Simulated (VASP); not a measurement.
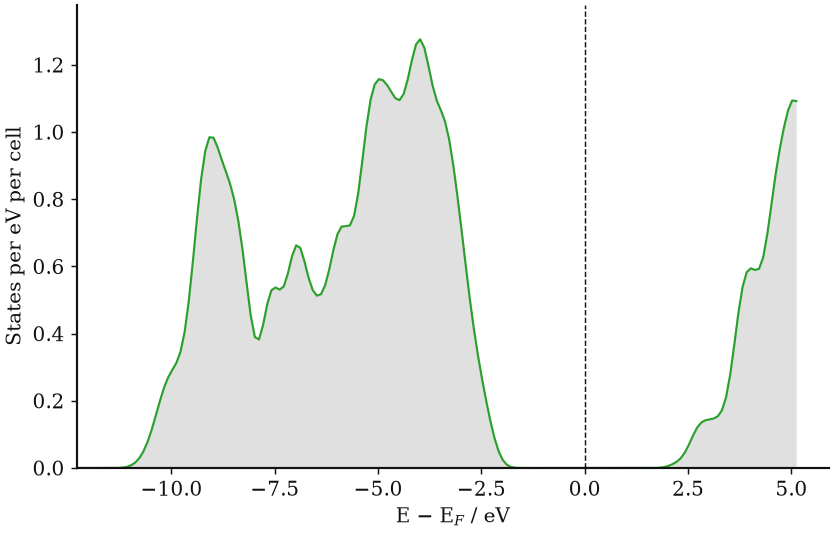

Density of states. Energies are counted from the Fermi level, put mid-gap where there is a gap. The DOS curve is built from the levels of the k mesh with Gaussians 0.55 eV wide, which also blur the band edges; ripples of that width can come from the mesh.

Structure: rocksalt AlN, space group Fm-3m (No. 225), 2 atoms in the primitive cell; cubic a = 4.044 Å.

Method: PBEsol, VASP PAW PBE potentials, release 64 (Al, N), no spin polarisation, no spin-orbit coupling, 10×10×10 k mesh, 520 eV cutoff, Gaussian smearing of 0.02 eV (VASP 6.6.1).

### Is there a gap at the Fermi level, and how wide?

There is a gap; over the k points computed it is 4.55 eV (indirect; the smallest direct gap on the k mesh is 5.66 eV).

The PAW data sets were made with another functional. LDA, GGA and most meta-GGA functionals understate gaps. The usual form of AlN is wurtzite. The cell was derived from a database entry in an earlier step, so it needn't be the measured one.

Time and hardware: the PBEsol band structure behind this (2 atoms in its input) needed 6.7 s of wall time on one MPI rank of Intel Xeon 6975P-C (Granite Rapids). Command: `mpirun -np 1 vasp_std > vasp.out`. The host was shared, so the time is rough.
